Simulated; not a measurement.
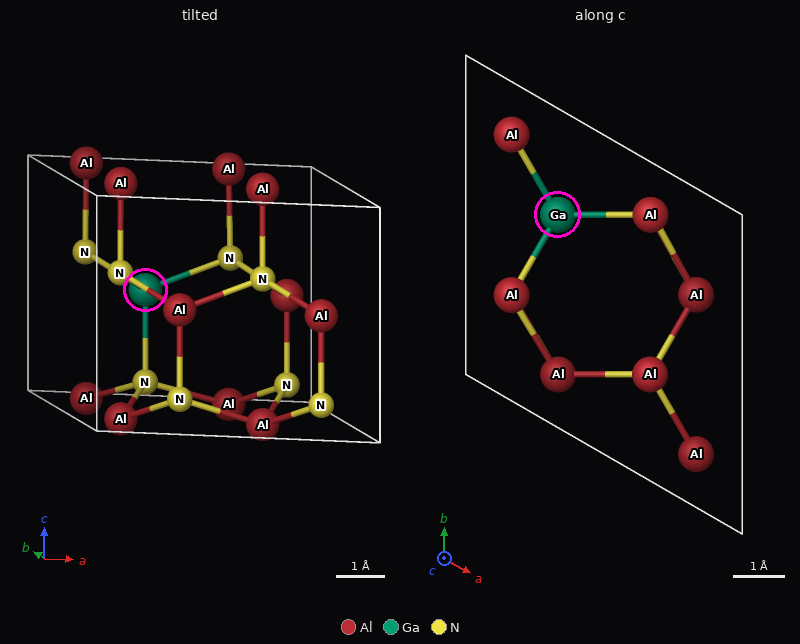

A ball-and-stick rendering, viewed slightly off an axis and along the c axis. Lines trace the edges of the conventional unit cell.

Lattice: a = 6.280 Å, b = 6.280 Å, c = 5.051 Å, α = 90.00°, β = 90.00°, γ = 120.00°.

Q: Which compound is drawn?

A: Al₇GaN₈. The cell holds 7 Al, 1 Ga, 8 N, counting shared atoms by their share.

Q: Describe the circled atom and its bonds.

A: It is the only gallium atom in the cell, bonded to four N in a tetrahedral arrangement at about 2.0 Å.

Q: Which space group does it belong to?

A: P3m1 (No. 156).

Q: What extended units do the bonds make?

A: The bonds build a three-dimensional framework.

The initial geometry was a structure listed in the Materials Project, with elements exchanged, so it need not be a known form of the compound. A relaxation with the program, DFT PBE, scalar-relativistic, plane waves, PAW gave the geometry drawn.

Time and hardware: the PBE cell relaxation behind this (16 atoms in its input) took 2.5 min of wall time on 2 threads of Arm Neoverse V1, with a peak memory of 0.52 GiB. The host was shared with other jobs. The program was a development build.
